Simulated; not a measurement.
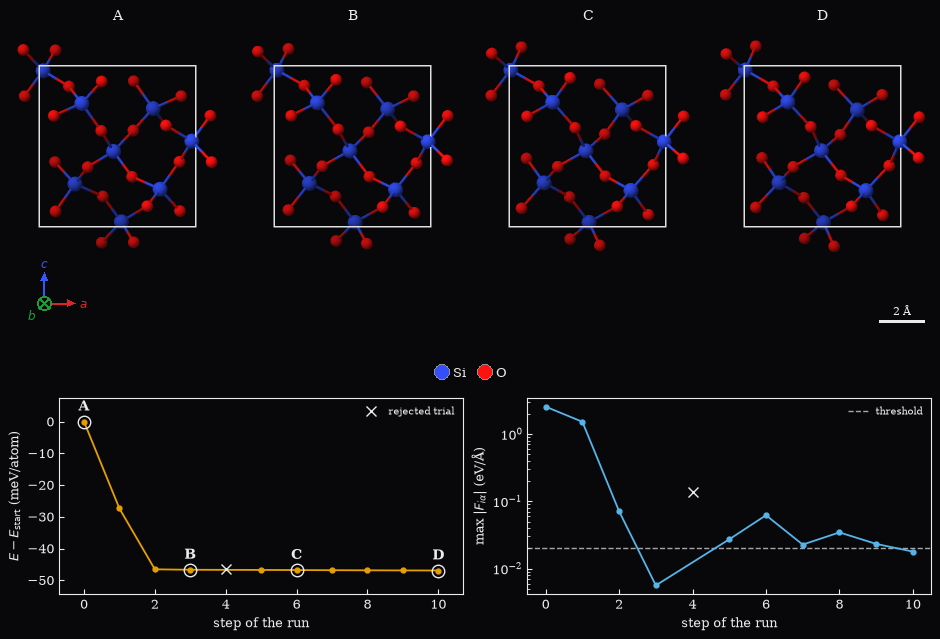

Frames of a relaxation of a crystal of SiO2 (set up in P2_12_12_1), marked on the history of the run. A ball-and-stick model of the cell of the calculation, seen along the b axis.

The calculation used an electronic-structure code, DFT, r2SCAN, plane-wave PAW, default files, scalar-relativistic. Set-up: plane-wave cutoff 500 eV; k-point mesh 4 × 4 × 3; occupations fermi dirac; smearing width 0.01 eV; no spin polarisation; atoms relaxed in a fixed cell; force threshold 0.02 eV/Å; at most 60 steps.

Question: Describe the path.

Answer: The largest moves, 0.28 Å, are those of O atoms. Largest moves by element: O 0.28 Å, Si 0.14 Å. The cell doesn't change. Some distances before and after: O–Si 1.704 → 1.609 Å, O–Si 1.555 → 1.608 Å, O–Si 1.660 → 1.609 Å, O–Si 1.571 → 1.613 Å. Among the angles between lasting bonds that change: Si–O–Si 171.9° → 162.1°, Si–O–Si 152.3° → 160.7°, Si–O–Si 151.4° → 148.1°. The space group stays P2_12_12_1 (No. 19). Over 9 accepted moves (10 points after the start) the energy falls by 46.9 meV per atom. Largest force component: 2.6 eV/Å at the start, 0.018 eV/Å at the end. The line search rejected the trial step at point 4 of the run, counted from 0. The forces were under the threshold at step 3 (counted from 0), but the run went on from there. The run took 12 min on 4 threads of Arm Neoverse N1, with other jobs on the host, peak memory 2.2 GiB. From step 0 to 3: O atoms move most (0.11 Å), energy −46.7 meV per atom. From step 3 to 6: O atoms move most (0.12 Å), energy −0.1 meV per atom. From step 6 to 10: O atoms move most (0.06 Å), energy −0.1 meV per atom.

| step | E − E(0), meV/atom | largest force component, eV/Å | note |
| --- | --- | --- | --- |
| 0 | 0.00 | 2.5503 |  |
| 1 | -27.38 | 1.5208 |  |
| 2 | -46.56 | 0.0712 |  |
| 3 | -46.70 | 0.0056 |  |
| 4 | -46.57 | 0.1362 | rejected |
| 5 | -46.75 | 0.0272 |  |
| 6 | -46.79 | 0.0621 |  |
| 7 | -46.84 | 0.0227 |  |
| 8 | -46.87 | 0.0345 |  |
| 9 | -46.91 | 0.0233 |  |
| 10 | -46.93 | 0.0179 |  |
